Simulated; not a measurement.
The structure in question:

```yaml
crystal:
  lattice:
    - [4.53255, 0.00000, 0.00000]
    - [0.00000, 4.53255, 0.00000]
    - [0.00000, 0.00000, 6.21770]
  atoms:
    - { symbol: Cd, position: [0.00000, 0.00000, 0.00000] }
    - { symbol: Te, position: [0.50000, 0.00000, 0.25000] }
    - { symbol: Cd, position: [0.50000, 0.50000, 0.50000] }
    - { symbol: Te, position: [0.00000, 0.50000, 0.75000] }
```

> Describe what this structure looks like.

This is CdTe. It is body-centred tetragonal, space group I-4m2 (No. 119). Cell content 2 Cd, 2 Te; Z = 2. The polyhedra are CdTe4 tetrahedra; they share corners. Each Cd atom is coordinated by four Te in a tetrahedral arrangement at 2.75 Å. Te sits among four Cd in a tetrahedral arrangement at 2.75 Å. The bonds build a three-dimensional framework.

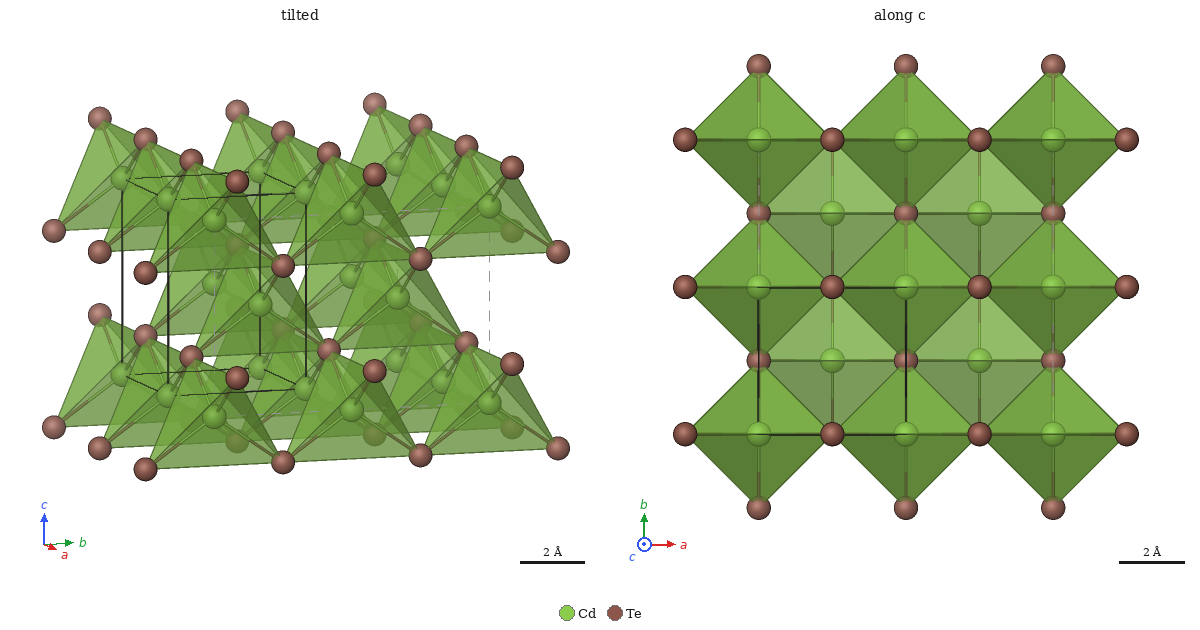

Polyhedral representation of a periodic structure, projected slightly off an axis and along the c axis. The drawing covers 2×2×1 cells, and the solid lines enclose one conventional unit cell. Some atoms of the next cells are drawn as well.

Its origin is a structure as deposited in the Crystallography Open Database. The cell was then strained or its atoms displaced on purpose. It was run through an electronic-structure code as a DFT input.

Time and hardware: the PBEsol single point behind this (2 atoms in its input) took 7.3 s of wall time on one thread (processor not recorded). The program was a development build.
